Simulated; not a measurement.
The coordinates of a crystal:

```
CELL_PARAMETERS angstrom
4.69056 0.00000 0.00000
0.00000 4.69056 0.00000
0.00000 0.00000 7.96015
ATOMIC_POSITIONS crystal
K 0.00000 0.00000 0.00000
I 0.50000 0.50000 0.00000
K 0.50000 0.50000 0.50000
I 0.00000 0.00000 0.50000
```

Q: What crystal do these data define?

A: The formula is KI. The atoms follow space group I4/mmm (No. 139); the Bravais lattice is body-centred tetragonal. One cell contains 2 K, 2 I, 4 atoms in all. The polyhedra are KI6 octahedra; they share corners and edges. K bonds to six I in a distorted octahedral arrangement at 3.32 to 3.98 Å. Each I atom has six K in a distorted octahedral arrangement at 3.32 to 3.98 Å around it. The bonds build a three-dimensional framework.

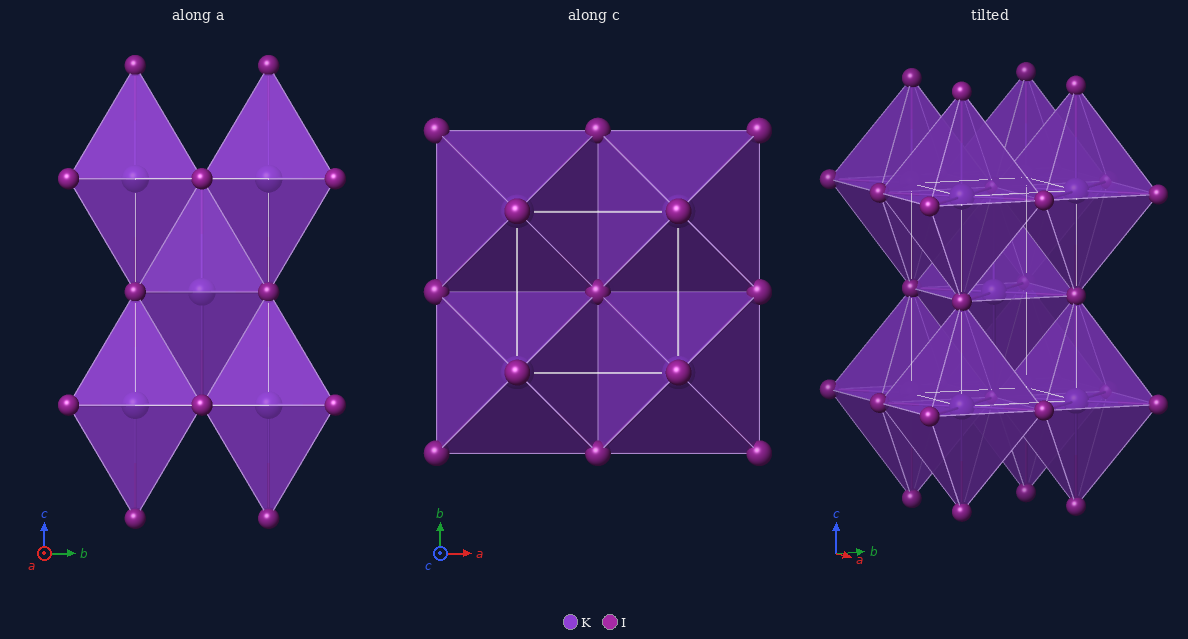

The figure gives a polyhedral picture of the atoms, viewed along the a axis, along the c axis and slightly off an axis. The frame is the conventional unit cell; atoms at its boundary are shown with their periodic copies. Some atoms of the next cells are drawn as well. Colours: potassium purple, iodine pink.

Starting structure: a structure as deposited in the Crystallography Open Database. The cell was then strained or its atoms displaced on purpose. The program was used for an electronic-structure calculation on it.

Time and hardware: a run of the PBE single point behind this (2 atoms in its input) took 3.8 s on one thread of Arm Neoverse V1, with a peak memory of 0.35 GiB. Command: `dft run input.yaml --threads 1 --pin off --max-ram 2560MiB --backend cpu --events-out ev --progress --plain --runs-dir out`. The host was shared, so the time is rough. The program was a development build.
